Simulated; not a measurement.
Geometry relaxation, with input and output: Pt

- system: Pt (1 atom in the cell)
- method: DFT PBEsol, scalar-relativistic, plane waves, PAW, no spin polarisation

The structure was made by swapping elements on the sites of another compound; it need not be a known phase. It belongs to a series of runs on one base structure; here: Pd -> Pt on all its sites, cell and atoms relaxed. Figures and captions count atoms from 1; the log counts them from 0 in places.

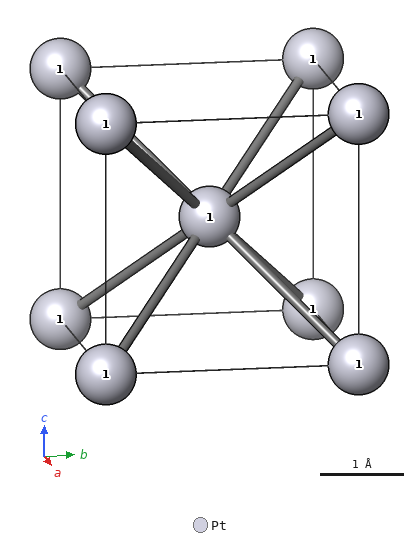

Fig. 1: The input geometry (ball-and-stick view of the cell 2 times as large as that of the calculation, set on its symmetry axes, seen slightly off an axis; atoms are numbered from 1 in the order of the input). Near neighbours in the crystal (not all of them lie inside the picture): Pt has 8 Pt at 2.70 Å.

Key numbers

- outcome: converged
- space group (tolerance 0.01 Å): Im-3m (229)
- electrons treated: 18
- free energy: −12383.7147 eV
- Fermi energy: 22.807 eV
- gap on the k-point mesh: none (metallic)
- pressure: 0.00 GPa
- final volume: 15.20 Å³
- largest force (length of the vector) at the end: under 0.001 eV/Å
- final cell: a = 2.703 Å, b = 2.703 Å, c = 2.703 Å, α = 109.47°, β = 109.47°, γ = 109.47°
- hardware: 1 thread of Intel Xeon (Granite Rapids), 192 GiB of memory available, shared host
- wall time: 3.3 s
- peak memory: 0.38 GiB

Notes

Spin–orbit coupling is left out, which matters for Pt.

The input
```yaml
crystal:
  lattice:
    - [-1.5604061595, 1.5604061595, 1.5604061595]
    - [1.5604061595, -1.5604061595, 1.5604061595]
    - [1.5604061595, 1.5604061595, -1.5604061595]
  atoms:
    - { symbol: Pt, position: [0.0, 0.0, 0.0] }
basis:
  ecutwfc: 420
kpoints:
  mp_grid: { grid: [18, 18, 18] }
hamiltonian:
  xc: pbesol
scf:
  occupations: { method: gaussian, width: 0.1 }
output:
  forces: true
  stress: true
  eigenvalues: true
relax:
  adjacent_minimum: "off"
  f_tol: 0.01
  max_steps: 60
  cell: { stress_tol: 0.1 }
```

Command:
```bash
dft run input.yaml --threads 1 --pin off --max-ram 2560MiB --backend cpu --events-out ev --progress --plain --runs-dir out
```

The program's output
```
Engine: dft, x86_64-unknown-linux-gnu
Pseudopotentials: kind: paw
Pseudopotential: Pt, paw, valence charge 18, recommended cutoff 420 eV (normal), Pt.paw
Functional definition: PBEsol
  exchange = pbesol_x
  correlation = pbesol_c
Crystal: 1 atoms, lattice volume = 15.198 Å³
Basis set: ecut = 420 eV, 321 PW (Γ), exchange–correlation on 40×40×40 points (8 copies of the dense FFT grid, shifted against one another)
Bands: 13, of which v1, the nominal top of the filled ones, is band 9 counted from 1 (8 counted from 0)
Symmetry: 48 space group operations
Space group: Im-3m (ITA 229), of the structure as read, at distance tolerance 2.5e-5 Å
k-points: 195 of 5832
Non-local potential: Pt, projectors of the file, l = 0: 3, l = 1: 2, l = 2: 2, l = 3: 1
PAW form: soft (Blöchl's): semilocal exchange-correlation on the pseudo side does not see the compensation charge
PAW frozen core: Pt, regenerated for the run's functional, and the local potential with it (the file was generated under x = pbe(κ = 0.804, μ = 0.2195149727645171), c = pbe(β = 0.06672455060314922))
PAW one-centre angular grid: Pt, 590 points (default); XC on 64 Gauss nodes
Initial density: superposition of atomic densities (neutral atoms: chi_scale 0, normalization atom), corrected by the library's trained network
Initial wavefunctions: pseudopotential atomic-orbital guess
Functional: x = pbesol(κ = 0.804, μ = 0.12345679012345678), c = pbesol(β = 0.046)
SCF iter   1: F=—  HF=-12383.715435 eV  |F-HF|=—  |Δ(HF+E_count)|=         —  Δρ=5.60e-3  dr2=3.04e-3  ethr=1.77e-3  ⟨swp⟩=5.0  Hψ=14113  notcnv=0
preconditioner: auto → none  [metal: Δε(μ)=0.021 eV  Ē_g=13.997 eV  σ=0.100 eV  W_gap=0.12  n_scr=0 (ndim 8)  ℏωp=30.1 eV  f_vac=0.000  D(μ)=0.58/eV (n_scr^D=0)]
SCF iter   2: F=—  HF=-12383.714662 eV  |F-HF|=—  |Δ(HF+E_count)|=   7.73e-4  Δρ=2.05e-3  dr2=1.74e-4  ethr=1.69e-5  ⟨swp⟩=2.5  Hψ=5252  notcnv=0
SCF iter   3: F=—  HF=-12383.714695 eV  |F-HF|=—  |Δ(HF+E_count)|=   3.32e-5  Δρ=1.05e-3  dr2=3.45e-5  ethr=9.68e-7  ⟨swp⟩=2.7  Hψ=4242  notcnv=0
SCF iter   4: F=—  HF=-12383.714720 eV  |F-HF|=—  |Δ(HF+E_count)|=   2.45e-5  Δρ=2.22e-4  dr2=1.43e-6  ethr=1.92e-7  ⟨swp⟩=1.1  Hψ=2610  notcnv=0
iter 5 did not close the SCF: its close was put off for the readings that it lacked (scf_convergence_deferred on its scf_iter line)
SCF iter   5: F=-12383.714722 eV  HF=-12383.714722 eV  |F-HF|=1.56e-8  |Δ(HF+E_count)|=   1.58e-6  Δρ=2.57e-5  dr2=2.21e-8  ethr=7.94e-9  ⟨swp⟩=2.2  Hψ=4146  notcnv=0
SCF iter   6: F=-12383.714722 eV  HF=-12383.714722 eV  |F-HF|=1.09e-11  |Δ(HF+E_count)|=   1.71e-8  Δρ=1.83e-6  dr2=1.57e-10  ethr=1.23e-10  ⟨swp⟩=2.2  Hψ=8109  notcnv=0
SCF 1 converged in 6 iterations: F = -12383.714722 eV  dr2 = 1.57e-10
  greatest PAW one-centre occupation: 1.000 electrons in one spin orbital (limit 2), on the Pt atom at site 0 (counted from 0), in its partial waves of l = 0
relax step   1: F+E_penalty+E_count = -12383.71472156 eV  Δ(F+E_penalty+E_count) = +0.000e0 eV  max|allowed force component| = 0.000e0 eV/Å  Δτ_max = 0.0000 Å  P = +0.000 GPa  Ω = 15.198 Å³  (6 SCF iters, dr2 threshold 1.00e-7 eV, accepted)
Initial density: handed on by an earlier stage of this run
Initial wavefunctions: pseudopotential atomic-orbital guess (no wavefunctions were taken with the density)
iter 1 solved again at ethr=2.16e-8 eV; its pass at ethr=3.10e-3 eV (dr2=3.89e-6 eV) is discarded
SCF iter   1: F=—  HF=-12383.714723 eV  |F-HF|=—  |Δ(HF+E_count)|=         —  Δρ=1.78e-6  dr2=1.25e-10  ethr=2.16e-8  ⟨swp⟩=2.8  Hψ=20201  notcnv=0
eigensolver tolerance schedule: the retry pair's looser diagonalisation over-reported the residual by 31167.16 of it (diagonalisation noise at 0.28 of the residual, at the tolerance the schedule requests for it); recorded, not acted on — ethr = c·dr2/N_el stays at c = 1.0e-1
preconditioner: auto → none  [metal: Δε(μ)=0.024 eV  Ē_g=14.019 eV  σ=0.100 eV  W_gap=0.13  n_scr=0 (ndim 8)  ℏωp=30.1 eV  f_vac=0.000  D(μ)=0.59/eV (n_scr^D=0)]
SCF iter   2: F=—  HF=-12383.714722 eV  |F-HF|=—  |Δ(HF+E_count)|=   1.24e-6  Δρ=9.04e-7  dr2=2.97e-11  ethr=1.00e-12  ⟨swp⟩=3.8  Hψ=12668  notcnv=0
SCF iter   3: F=-12383.714722 eV  HF=-12383.714722 eV  |F-HF|=1.82e-12  |Δ(HF+E_count)|=  1.27e-11  Δρ=7.66e-8  dr2=2.66e-13  ethr=1.00e-12  ⟨swp⟩=2.7  Hψ=7809  notcnv=0
SCF 2 converged in 3 iterations: F = -12383.714722 eV  dr2 = 2.66e-13
relax step   2: F+E_penalty+E_count = -12383.71472156 eV  Δ(F+E_penalty+E_count) = -2.001e-11 eV  max|allowed force component| = 0.000e0 eV/Å  Δτ_max = 0.0000 Å  P = +0.000 GPa  Ω = 15.198 Å³  stress off target by 3.07e-4 GPa  SCF on the basis re-selected at this cell (its energy is not comparable with the rows above)  (3 SCF iters)
basis re-selected at this cell: Δ(F+E_penalty+E_count) = -2.001e-11 eV, ΔP = -0.000 GPa vs the last step (what re-selecting the basis moved, of the pressure what is left beyond the Pulay correction that the steps carried, after the strain that the cell walked since its last selection, with what the two solves' SCF thresholds leave and, on support functions, any second-order correction that the steps lacked; it is no measure of the basis error at this ecutwfc). This SCF's stress stands 3.07e-4 GPa from its target on what of the cell is left free (relax.cell.stress_tol is 1.00e-1 GPa) and its largest allowed force component is 0.00e0 eV/Å (relax.f_tol is 1.00e-2 eV/Å): within both
SCF converged after 3 iterations
Free energy (F): -12383.714722 eV
Harris-Foulkes:  -12383.714722 eV  (|F-HF|=1.82e-12)
Internal energy: -12383.711772 eV  (E = F + TS)
E sigma→0 (E₀):  -12383.713247 eV
Entropy (-TS):   -0.002950 eV (-2.950 meV/atom)
Fermi energy:    22.807081 eV
--- Per-component energies (eV) ---
  E_band       = -134.729715
  E_kinetic    = 638.330994
  E_local      = -1474.273437  (includes V_loc(G=0)·N_el)
  E_nonlocal   = 203.216854
  E_hartree    = 545.852360
  E_xc         = -260.395296
  E_vxc        = -302.480111  (∫ρ·V_xc dr)
  E_paw        = -9316.478780  (= ΣΔE_a)
  E_vpaw       = -291.228912  (= ΣTr[D̂ρ^β])
  E_aug_tail   = 0.000176  (compensation charges beyond the density's cutoff)
  E_ewald      = -2720.251625
  E_core_change = 0.286981  (= ΣΔE_core)
  E_smearing   = -0.002950  (= −TS)
  E_closure    = -0.000000  (closes the sum)
  Σ components = -12383.714722   (vs F -12383.714722, Δ=0.00e0)
--- Forces (eV/Å), atoms counted from 1 ---
  atom   1  Pt     0.00000000     0.00000000     0.00000000
  max |Σ_I F_I| component: 2.77e-32 eV/Å
--- Stress (GPa, compression-positive) ---
        0.000307       0.000000      -0.000000
        0.000000       0.000307       0.000000
        0.000000      -0.000000       0.000307
  P = ⅓ Tr σ = 0.0003 GPa (0.003 kbar)
--- Band table (eV; the first three rows and the last of 195) ---
  k-point 0: bands = ["-75.4822", "-29.4355", "-29.4355", "-29.4355", "12.7852", "19.0480", "19.0480", "19.0480", "21.7156", "21.7156", "39.7638", "39.7638", "39.7638"]
  k-point 1: bands = ["-75.4811", "-29.4502", "-29.4406", "-29.4355", "12.9167", "18.9948", "19.0478", "19.1551", "21.6446", "21.7191", "39.8307", "39.8909", "39.9572"]
  k-point 2: bands = ["-75.4780", "-29.4924", "-29.4553", "-29.4352", "13.2996", "18.8446", "19.0391", "19.4717", "21.4745", "21.7316", "39.9484", "40.1157", "40.5237"]
  k-point 194: bands = ["-75.4179", "-29.7888", "-29.7888", "-29.7888", "16.2752", "16.2752", "23.3410", "23.3410", "23.3410", "30.4648", "30.4648", "30.4648", "36.0741"]
--- Relaxed structure (1 steps of the walk, 1 accepted, 1 SCFs on fresh bases) ---
  F+E_penalty+E_count = -12383.71472156 eV   max|allowed force component| = 0.000e0 eV/Å   (the final SCF, on the basis selected at the relaxed cell)
  cell:  # Å, volume = 15.1975 Å³
    - [-1.5604061595, 1.5604061595, 1.5604061595]
    - [1.5604061595, -1.5604061595, 1.5604061595]
    - [1.5604061595, 1.5604061595, -1.5604061595]
  atoms:
    - { symbol: Pt, position: [0.0, 0.0, 0.0] }
```

Trajectory as extended XYZ (Å, eV, eV/Å), 2 frames, from step=1 to step=2
```
1
Lattice="-1.5604 1.5604 1.5604 1.5604 -1.5604 1.5604 1.5604 1.5604 -1.5604" Properties=species:S:1:pos:R:3:forces:R:3 step=1 energy=-12383.71472 pressure_GPa=0.00
Pt    0.0000    0.0000    0.0000    0.0000   0.0000   0.0000
1
Lattice="-1.5604 1.5604 1.5604 1.5604 -1.5604 1.5604 1.5604 1.5604 -1.5604" Properties=species:S:1:pos:R:3:forces:R:3 step=2 energy=-12383.71472 pressure_GPa=0.00
Pt    0.0000    0.0000    0.0000    0.0000   0.0000   0.0000
```
